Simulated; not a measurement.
## LiGaO$_{2}$: an electron-density study

Space group R-3m; the calculation finds a residual pressure of about 6 GPa at this fixed cell.

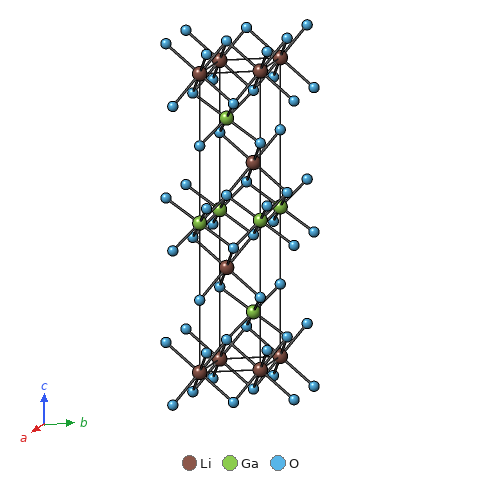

The conventional cell.

Input file:

```
crystal:
  lattice:
    - [1.45565, 0.8404199193, 4.822]
    - [-1.45565, 0.8404199193, 4.822]
    - [0.0, -1.6808398387, 4.822]
  atoms:
    - { symbol: Li, position: [0.0, 0.0, 0.0] }
    - { symbol: Ga, position: [0.5, 0.5, 0.5] }
    - { symbol: O, position: [0.2417, 0.2417, 0.2417] }
    - { symbol: O, position: [0.7583, 0.7583, 0.7583] }
basis:
  ecutwfc: 420
  fft_grid_basis: typed
kpoints:
  mp_grid: { grid: [12, 12, 12] }
hamiltonian:
  xc: pbe
scf:
  occupations: { method: gaussian, width: 0.05 }
output:
  forces: true
  stress: true
  eigenvalues: true
  bader: true
  write_density: true
  volumetric_format: npy
  elf: true
```

Run with:

```sh
dft run input.yaml --threads 1 --pin off --max-ram 2560MiB --backend cpu --events-out ev --progress --plain --runs-dir out
```

The picture shows the conventional cell (a = 2.91 Å, b = 2.91 Å, c = 14.47 Å, α = 90.00°, β = 90.00°, γ = 120.00°).

Level of theory: DFT PBE, scalar-relativistic, plane waves, PAW.

Core electrons are frozen (PAW), so the maps are meaningful between the atoms, not at the nuclei.

Part 1: Bonding charge

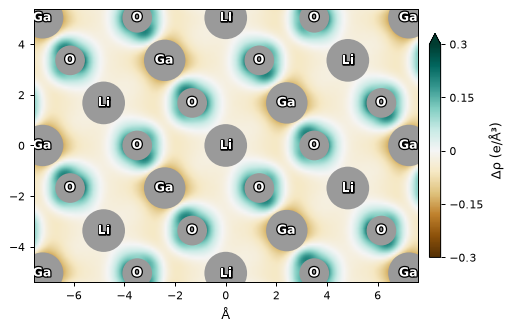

Density of the crystal less the sum of free-atom densities: a map on the (110) plane of the conventional cell, with grey discs over the atomic cores. Cores are masked to 0.8 Å (Li), 0.8 Å (Ga) and 0.6 Å (O).

**Describe the bonding charge.**

Ga–O (2.00 Å): Δρ is +0.05 e/Å³ at the midpoint (close to a masked core, so read it with care).
Li–O (2.14 Å): Δρ is +0.03 e/Å³ at the midpoint.
Li–Li (2.91 Å): Δρ is −0.02 e/Å³ at the midpoint (this contact isn't in the plane drawn).
Ga–Ga (2.91 Å): Δρ is −0.03 e/Å³ at the midpoint (this contact isn't in the plane drawn).
Over the whole cell, outside the masked cores, the largest gain lies at the edge of the masked core of O, and the largest loss lies at the edge of the masked core of Ga.
In all about 0.24 e an atom is rearranged against the free atoms.
Bader charges: Li +0.89, Ga +1.86 and O −1.38 e.

Part 2: States by energy

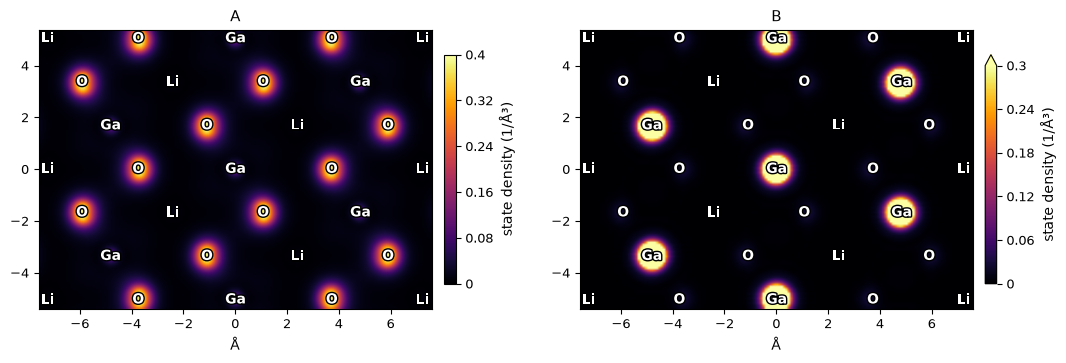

LiGaO$_{2}$: densities of the states in two energy windows, on the (110) plane of the conventional cell.

**Match the panels to the energy ranges (zero at the valence-band maximum): −12.5 to −11.4 eV and −3.9 to −1.9 eV.**

Panel A: −3.9 to −1.9 eV, the middle third of the upper valence band, mainly O 2p (80 %) and Ga 4p (10 %).
Panel B: −12.5 to −11.4 eV, a separate group of bands, mainly Ga 3d (95 %).
The characters are Löwdin shares on a minimal set of atomic orbitals.

Part 3: Change of volume

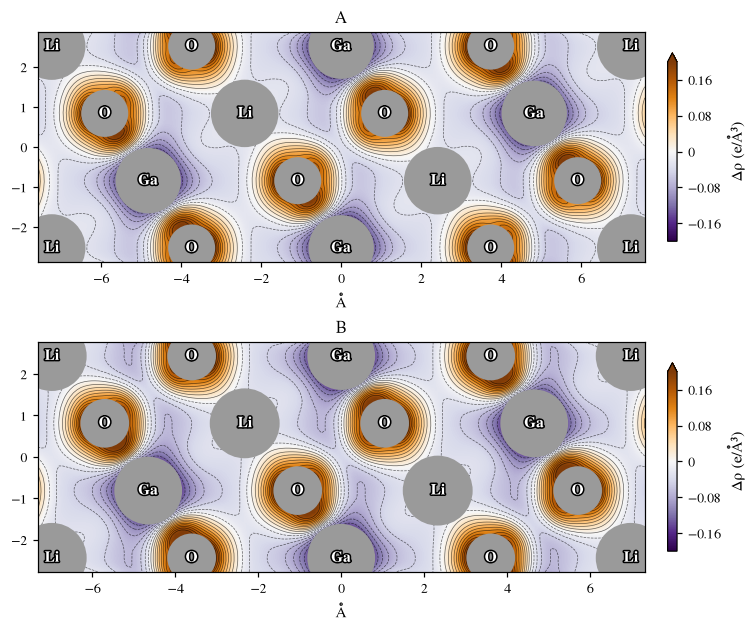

LiGaO$_{2}$: deformation density on the (110) plane of the conventional cell at two volumes, with the same fractional coordinates and one colour scale. Grey discs cover the cores. Panel B has 90 % of the volume of panel A.

**How do bonds, bonding charge and pressure respond to this change of volume?**

The pressure is 6 GPa in A and 31 GPa in B.
- Bader charges in A: Li +0.89, Ga +1.86 and O −1.38 e; in B: Li +0.89, Ga +1.90 and O −1.39 e.
- The rearranged charge is 0.24 e an atom in A and 0.24 e in B.
- The scaled cell isn't relaxed: forces reach 1.4 eV/Å.

Part 4: Doping

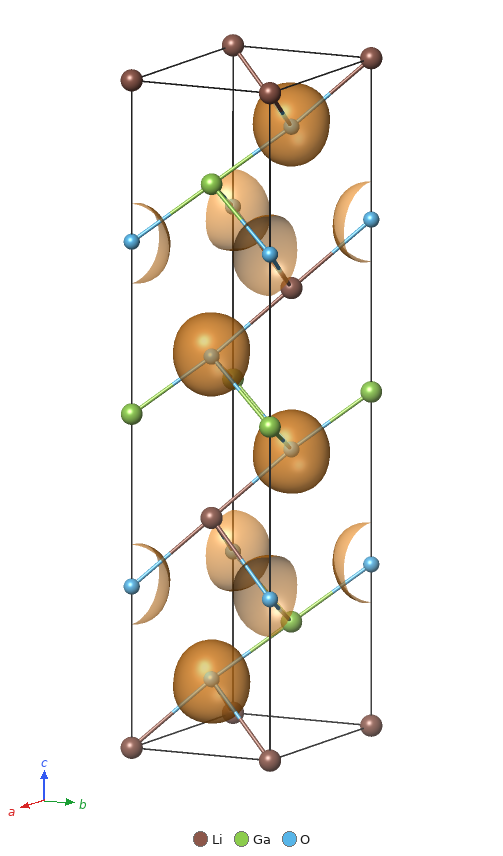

Where the hole sits when 0.1 electron is taken from the 4-atom cell of the calculation (uniform compensating background, atoms fixed); the change of density for each carrier, counted positive where the carrier is: orange surfaces at +0.05, none at −0.05 1/Å³, in the conventional cell seen at an oblique angle (the regions close to the nuclei are left out). Cores are masked to 0.8 Å (Li), 0.8 Å (Ga) and 0.6 Å (O).

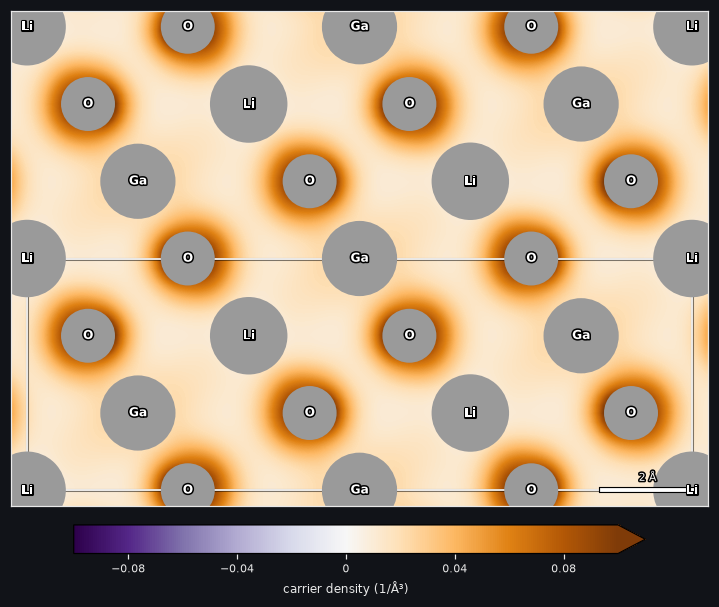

The same field as a map on the (110) plane of the conventional cell, with grey discs over the atomic cores.

**Where does the doped charge go?**

Summed over atomic cells sized by the Bader volumes, the hole divides as O about 85 %, Ga about 10 % and Li little; the most favoured element is O, which fills 70 % of the volume.
- Over the whole cell, outside the cores, it is densest at the edge of the masked core of O.
- The counter-flow of charge adds up to under 0.1 e for each carrier.
- These are shares of the net change, screening included; the states that take the carrier can be more concentrated.

Part 5: Putting it together

The hole favours O (85 % of it on 70 % of the volume), in line with the top of the valence band, which is mainly O 2p. A carrier enters the states at the band edge, and screening then spreads part of it over the cell. The two pressures give a mean stiffness −ΔP/Δln V of about 235 GPa over this range, with the atoms held at their fractional positions.

Run times: 34 s (base cell), 4.7 s (state densities), 43 s (scaled cell) and 32 s (hole), on 1 thread of Intel(R) Xeon(R) 6975P-C (Granite Rapids), on a shared host.
